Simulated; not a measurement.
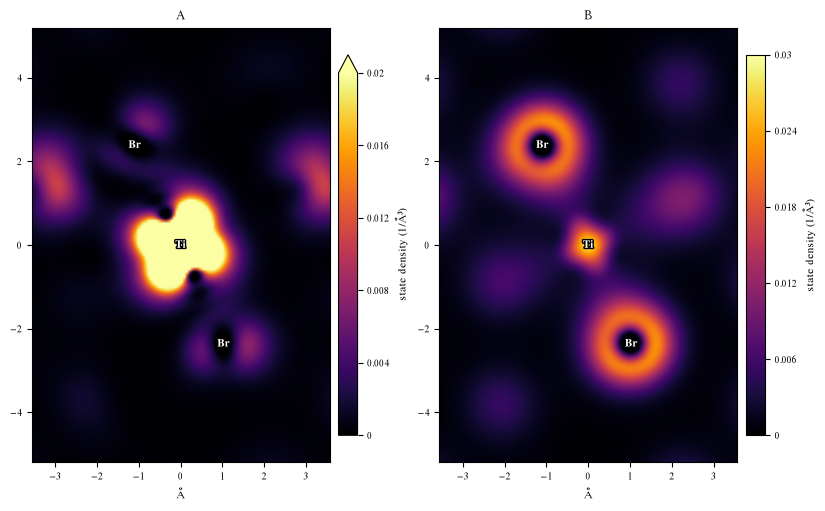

TiBr$_{3}$: densities of the states in two energy windows, on the (011̄) plane of the conventional cell.

Space group P-1. It comes out metallic at this level (no spin, no Hubbard term), which in such compounds can be an artefact.

The calculation used DFT PBE, scalar-relativistic, plane waves, PAW.

Core electrons are frozen (PAW), so the fields are smoothed inside the atomic spheres.

```
Ti Br
1.0
     6.42400    0.00000    0.00000
     3.20732    5.58220    0.00000
     3.19360    1.85874    6.22139
Ti Br
2 6
Direct
  0.33700 0.82550 0.99860
  0.66300 0.17450 0.00140
  0.08110 0.92360 0.75830
  0.91890 0.07640 0.24170
  0.26160 0.41970 0.24320
  0.73840 0.58030 0.75680
  0.57580 0.76320 0.24170
  0.42420 0.23680 0.75830
```

### The windows, about the Fermi level, are −5.9 to −2.1 eV and −0.25 to +0.25 eV. Which panel shows which?

Panel A: −0.25 to +0.25 eV, the states at the Fermi level, mainly Ti 3d (85 %) and Br 4p (10 %).
Panel B: −5.9 to −2.1 eV, a separate group of bands, mainly Br 4p (90 %) and Ti 3d (10 %).
The characters are Löwdin shares on a minimal set of atomic orbitals.

Run time: 27 s on 2 threads of Arm Neoverse V2, on a shared host, peak memory 0.86 GiB.
